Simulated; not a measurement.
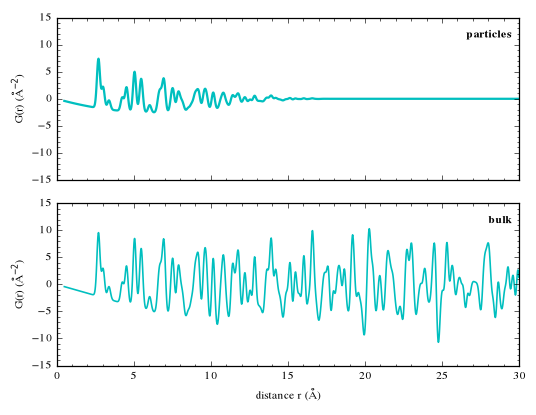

Computed X-ray G(r), with each pair weighted by the product of the atomic numbers (X-ray weights at Q = 0) and a uniform peak width σ = 0.10 Å, for spherical particles of NbRu with the bulk structure: the bulk G(r) is multiplied by the envelope of a sphere of diameter D, 1 − 3r/2D + r³/2D³, with no surface relaxation. The number density is 0.0646 atoms per Å³. It is based on the geometry relaxed with DFT, PAW plane waves, pbesol.

**How large are the particles?**

About 18 Å (1.8 nm): the signal is half of the bulk amplitude at r ≈ 6.2 Å and vanishes at r = D, fading from view somewhat earlier.

**Roughly how many atoms does one particle hold?**

About 200 (number density 0.0646 Å⁻³ times πD³/6).

The run behind this (2 atoms in its input) needed 17 s of wall time on 2 threads of Arm Neoverse V1, with a peak memory of 0.37 GiB. The host was shared, and the program was a development build.
